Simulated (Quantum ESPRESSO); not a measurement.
## A series of single points on CHN

System: CHN (3 atoms in the cell).
Method: Kohn-Sham DFT of a periodic cell, PBE, SSSP 1.3 efficiency PBE, no spin polarisation (Quantum ESPRESSO 7.5).

The 7 runs differ only in the geometry, by an even scaling of the cell at fixed fractional positions. The structure derives from a Materials Project entry.

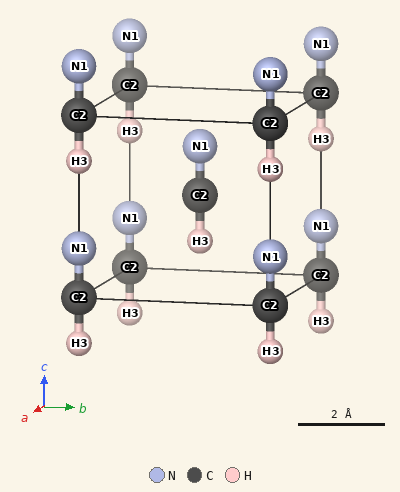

Figure 1. The structure of run 4 (ball-and-stick view of the cell 2 times as large as that of the calculation, set on its symmetry axes, seen slightly off an axis; atoms are numbered from 1 in the order of the input).

**The input of run 4**
```
&CONTROL
  calculation = 'scf'
  prefix = 'pwscf'
  outdir = './tmp'
  pseudo_dir = './pseudo'
  tprnfor = .true.
  tstress = .true.
  disk_io = 'low'
/
&SYSTEM
  ibrav = 0
  nat = 3
  ntyp = 3
  ecutwfc = 60
  ecutrho = 480
  nbnd = 10
  occupations = 'smearing'
  smearing = 'fd'
  degauss = 0.00367493
/
&ELECTRONS
  conv_thr = 6d-10
  electron_maxstep = 120
  mixing_beta = 0.5
/
ATOMIC_SPECIES
N     14.0070 N.pbe-n-radius_5.UPF
C     12.0110 C.pbe-n-kjpaw_psl.1.0.0.UPF
H      1.0080 H.pbe-rrkjus_psl.1.0.0.UPF
CELL_PARAMETERS angstrom
  -2.3160580000    2.3160580000    2.1599010000
   2.3160580000   -2.3160580000    2.1599010000
   2.3160580000    2.3160580000   -2.1599010000
ATOMIC_POSITIONS crystal
N      0.2719290000    0.2719290000    0.0000000000
C      0.0036740000    0.0036740000    0.0000000000
H      0.7520970000    0.7520970000    0.0000000000
K_POINTS automatic
8 8 8 0 0 0
```

**File pp_density.in of run 4**
```
&INPUTPP
  prefix = 'pwscf'
  outdir = './tmp'
  filplot = 'density.dat'
  plot_num = 0
/
&PLOT
  nfile = 1
  filepp(1) = 'density.dat'
  iflag = 3
  output_format = 6
  fileout = 'density.cube'
/
```

**File pp_potential.in of run 4**
```
&INPUTPP
  prefix = 'pwscf'
  outdir = './tmp'
  filplot = 'potential.dat'
  plot_num = 11
/
&PLOT
  nfile = 1
  filepp(1) = 'potential.dat'
  iflag = 3
  output_format = 6
  fileout = 'potential.cube'
/
```

Command:
```bash
OMP_NUM_THREADS=1 pw.x -in pw.in > pw.out
OMP_NUM_THREADS=1 pp.x -in pp_density.in > pp_density.out
OMP_NUM_THREADS=1 pp.x -in pp_potential.in > pp_potential.out
```

Run 3 has the same physical settings and fractional positions; its lattice vectors (Å) are:
```
  -2.300514    2.300514    2.145405
   2.300514   -2.300514    2.145405
   2.300514    2.300514   -2.145405
```

**Results, with one run withheld**

```tsv
run	volume per atom (Å³)	free energy per atom, from the lowest run given (meV)	pressure (GPa)	gap on the mesh (eV)
1	14.521	16.64	5.69	7.01
2	14.830	7.43	3.63	6.93
3	15.139	?	?	?
4	15.448	0.00	0.06	6.78
5	15.757	1.15	−1.49	6.71
6	16.066	5.16	−2.91	6.64
7	16.375	11.79	−4.21	6.57
```

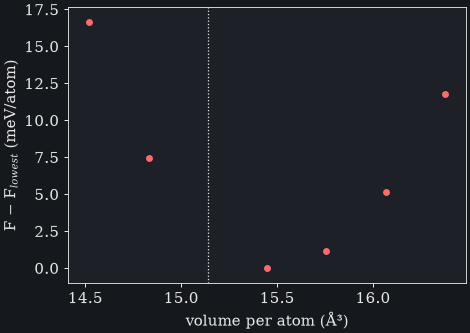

Figure 2. Free energy per atom of the runs given; the dotted line marks run 3.

What should run 3 give?

A cubic polynomial in V^(−2/3) (the Birch–Murnaghan form), fitted to the 6 runs given, misses them by under 0.01 meV per atom. With x = V^(−2/3) − 0.16102 Å⁻², it reads F = −0.020166 + 39.278 x + 3.3836e+05 x² − 4.3147e+05 x³ (meV per atom). At run 3 it gives 1.99 meV per atom, and the run itself gives 1.99. The slope of the fit gives a pressure −dF/dV of 1.90 GPa there, and the run prints 1.77 GPa. The two needn't agree exactly: the fit is approximate, and the printed stress carries an error of its own. The fit has its minimum at 15.485 Å³ per atom, where V d²F/dV² gives 80.6 GPa. Cell shape and fractional positions are held, so this is the stiffness under even scaling; the relaxed bulk modulus wasn't computed and can be far lower in a crystal of layers, chains or molecules like this one. The gap on the mesh goes, without turning, from 7.01 eV in run 1 to 6.57 eV in run 7; run 3 has 6.86 eV. These are gaps of this functional on this mesh, which can miss the band edges; they aren't the measured gap.

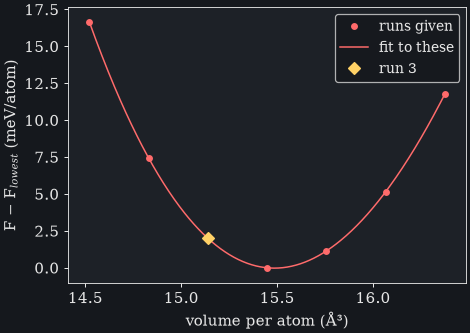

Figure 3. The fit and the withheld run.

**Some lines of the output (run 3)**
```
[...]
     total energy              =     -39.68058130 Ry
     total energy              =     -39.71146778 Ry
     total energy              =     -39.72810631 Ry
     total energy              =     -39.73244265 Ry
     total energy              =     -39.73268922 Ry
     total energy              =     -39.73270333 Ry
     total energy              =     -39.73270765 Ry
     total energy              =     -39.73270788 Ry
     total energy              =     -39.73270789 Ry
     the Fermi energy is     0.5423 ev
!    total energy              =     -39.73270789 Ry
     The total energy is F=E-TS. E is the sum of the following terms:
     Computing stress (Cartesian axis) and pressure
          total   stress  (Ry/bohr**3)                   (kbar)     P=       17.66
```

Time and hardware: 7 timed runs behind this (PBE single point; inputs of 3 atoms) took 11 to 15 s of wall time each (median 14 s), on one thread of Intel Xeon 6975P-C (Granite Rapids). The hosts were shared, so the times are rough.
